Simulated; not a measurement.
A series of calculations on SiO₂

Part 1: Relaxation

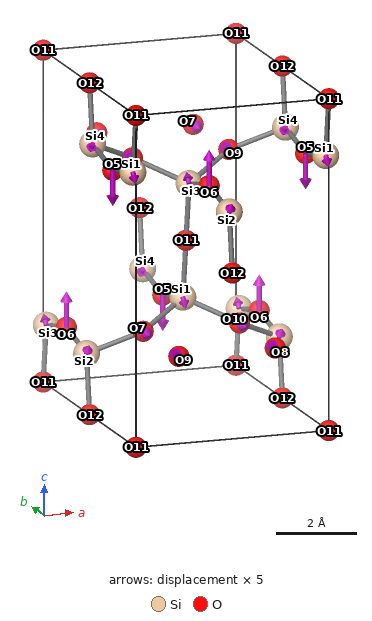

This is a relaxation of a crystal of SiO₂ (set up in Imma). The starting structure is drawn; purple arrows show the displacements (the part carried along by the change of the cell is left out), magnified 5 times.

A ball-and-stick model of the conventional cell (2 times the calculation's cell), seen slightly off an axis. Lengths and directions refer to the drawn axes.

Case: relaxed at 12 GPa.

These are results of DFT LDA, scalar-relativistic, plane waves, PAW, not measurements. (plane-wave cutoff 420 eV; k-point mesh 6 × 6 × 6; occupations gaussian; smearing width 0.02 eV; target pressure 12 GPa; no spin polarisation; cell and atoms relaxed; force threshold 0.008 eV/Å; at most 50 steps)

Question: Atoms of which element are displaced furthest, and by how much?

Answer: Oxygen: up to 0.19 Å, against 0.06 Å for silicon.

Question: Describe the change and its energy.

Answer: After 7 accepted moves (9 points after the start) the energy has fallen by 0.321 eV per cell of the calculation. With the target pressure of 12 GPa, the enthalpy E + pV changes by −0.422 eV per cell of the calculation. The largest force component goes from 1.3 to 0.0048 eV/Å. The pressure goes from 21.82 to 11.99 GPa. At 2 points the geometry stayed and the basis and grid were re-selected for the new cell (energy shift of 1.2 meV per cell of the calculation at most each time). The largest moves relative to the cell, 0.19 Å, are those of O5 and O6. O6 goes along +c. By element the largest moves are O 0.19 Å, Si 0.06 Å. The volume changes by −0.9 %, with a 5.130 → 5.265 Å (+2.6 %), b 7.025 → 6.867 Å (−2.2 %), c 8.594 → 8.489 Å (−1.2 %). Near-neighbour distances that change, for instance: Si1–O11 1.546 → 1.571 Å, Si1–O10 1.562 → 1.587 Å. Among the angles between lasting bonds that change: Si1–O5–Si4 156.8° → 147.6°, O5–Si4–O12 110.3° → 113.1°, Si1–O7–Si2 131.5° → 128.8°. The space group stays Imma (No. 74). Cost: 56 s on 2 threads of Intel(R) Xeon(R) Platinum 8559C (Emerald Rapids) (shared host), peak memory 0.58 GiB.

Part 2: Relaxation

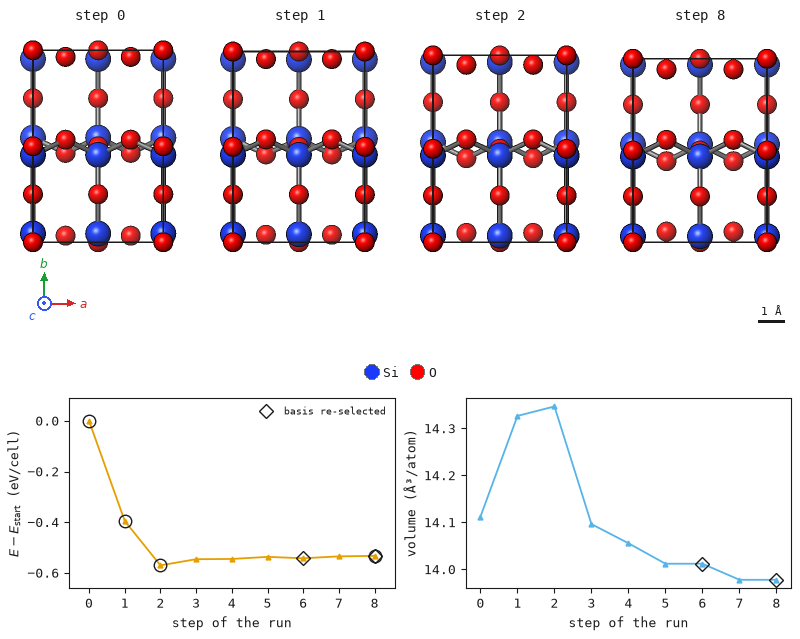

Frames of a relaxation of a crystal of SiO$_{2}$ (set up in Imma), marked on the history of the run. Style: ball-and-stick. Shown: the conventional cell (2 times the calculation's cell), along the c axis. Lengths and directions refer to the drawn axes.

Case: relaxed at 4 GPa.

Theory: DFT LDA, scalar-relativistic, plane waves, PAW.

Input file:
```yaml
crystal:
  lattice:
    - [-2.5617680357, 3.7728684769, 4.3803347836]
    - [2.5617680357, -3.7728684769, 4.3803347836]
    - [2.5617680357, 3.7728684769, -4.3803347836]
  atoms:
    - { symbol: Si, position: [0.872252783, 0.8272394882, 0.0450132948] }
    - { symbol: Si, position: [0.7177738067, 0.1727605118, 0.5450132948] }
    - { symbol: Si, position: [0.127747217, 0.1727605118, 0.9549867052] }
    - { symbol: Si, position: [0.2822261933, 0.8272394882, 0.4549867052] }
    - { symbol: O, position: [0.0561228584, 0.8061228584, 0.25] }
    - { symbol: O, position: [0.9438771416, 0.1938771416, 0.75] }
    - { symbol: O, position: [0.7156209235, 0.5, 0.7156209235] }
    - { symbol: O, position: [0.2843790765, 0.0, 0.7843790765] }
    - { symbol: O, position: [0.2843790765, 0.5, 0.2843790765] }
    - { symbol: O, position: [0.7156209235, 0.0, 0.2156209235] }
    - { symbol: O, position: [0.0, 0.0, 0.0] }
    - { symbol: O, position: [0.5, 0.0, 0.5] }
basis:
  ecutwfc: 420
kpoints:
  mp_grid: { grid: [6, 6, 6] }
hamiltonian:
  xc: lda
scf:
  occupations: { method: gaussian, width: 0.02 }
output:
  forces: true
  stress: true
  eigenvalues: true
relax:
  adjacent_minimum: "off"
  f_tol: 0.008
  max_steps: 50
  cell: { stress_tol: 0.08, p_target: 4.0 }
```

Launched with:
```bash
dft run input.yaml --threads 2 --pin off --max-ram 5120MiB --backend cpu --events-out ev --progress --plain --runs-dir out
```

Q: What happens along the run?

A: The energy falls by 0.533 eV per cell of the calculation in 6 accepted moves (8 points after the start). With the target pressure of 4 GPa, the enthalpy E + pV changes by −0.573 eV per cell of the calculation. Largest force component: 1.2 eV/Å at the start, 0.0023 eV/Å at the end. Pressure: 16.67 GPa at the start and 3.98 GPa at the end. The SCF was repeated twice at an unchanged geometry on a basis and grid sized afresh for the cell, which shifted the energy by 5.6 meV per cell of the calculation at most. The largest moves relative to the cell, 0.18 Å, are those of O5 and O6. O5 goes along −c. Largest moves by element: O 0.18 Å, Si 0.10 Å. The volume changes by −1.0 %, with a 5.124 → 5.268 Å (+2.8 %), b 7.546 → 7.214 Å (−4.4 %), c 8.761 → 8.827 Å (+0.8 %). Some distances before and after: Si1–O5 1.558 → 1.598 Å, Si1–O10 1.568 → 1.604 Å, Si1–O11 1.551 → 1.587 Å. Among the angles between lasting bonds that change: Si1–O5–Si4 166.4° → 156.8°, Si1–O7–Si2 135.1° → 131.5°. The space group stays Imma (No. 74). Cost: 54 s on 2 threads of Intel(R) Xeon(R) Platinum 8559C (Emerald Rapids), with other jobs on the host, peak memory 0.63 GiB. Energy changes below include the shifts from bases selected anew. From step 0 to 1: O atoms move most (0.04 Å), volume +1.5 %, energy −0.395 eV per cell of the calculation. From step 1 to 2: O atoms move most (0.08 Å), volume +0.1 %, energy −0.175 eV per cell of the calculation. From step 2 to 8: O atoms move most (0.12 Å), volume −2.6 %, energy +37.4 meV per cell of the calculation.

Part 3: Series

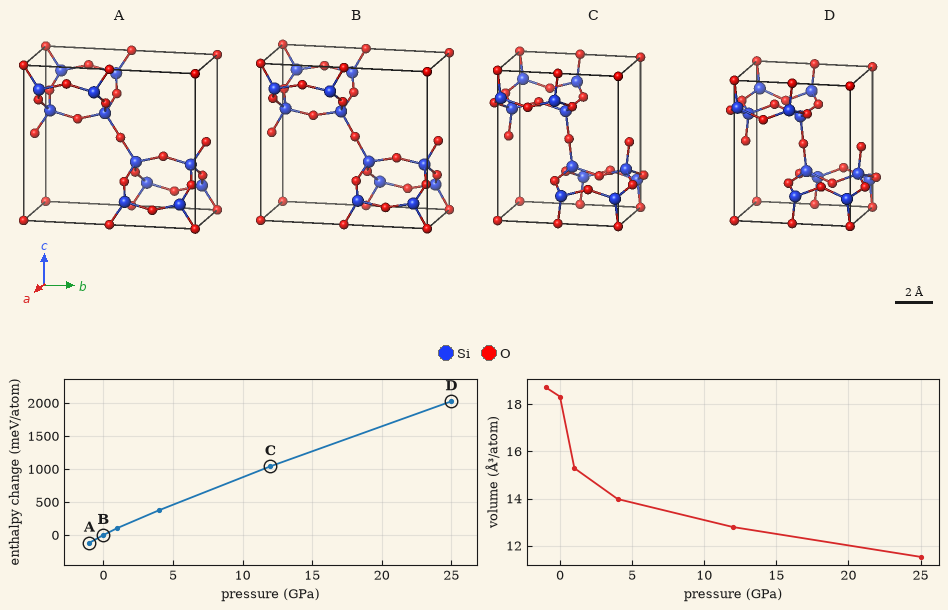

Members of a series of calculations on a crystal of SiO$_{2}$ (set up in Imma), marked on the first curve. A ball-and-stick model of the conventional cell (2 times the calculation's cell), seen slightly off an axis. Lengths and directions refer to the drawn axes.

Level of theory: DFT LDA, scalar-relativistic, plane waves, PAW. (plane-wave cutoff 420 eV; k-point mesh 6 × 6 × 6; occupations gaussian; smearing width 0.02 eV; no spin polarisation)

Question: Describe the series.

Answer: The structure is relaxed at several pressures. A (pressure −1.0 GPa): enthalpy change −116 meV/atom, volume 18.72 Å³ per atom. B (pressure 0.0 GPa): enthalpy change 0.0 meV/atom, volume 18.32 Å³ per atom. C (pressure 12.0 GPa): enthalpy change 1041 meV/atom, volume 12.79 Å³ per atom. D (pressure 25.0 GPa): enthalpy change 2025 meV/atom, volume 11.53 Å³ per atom. The rest compares A with D. Cell: a 5.244 → 5.298 Å (+1.0 %), b 9.759 → 6.580 Å (−32.6 %), c 8.779 → 7.934 Å (−9.6 %). Volume −38.4 %. Some distances before and after: O–Si 1.598 → 1.551 Å, O–Si 1.608 → 1.564 to 1.594 Å.
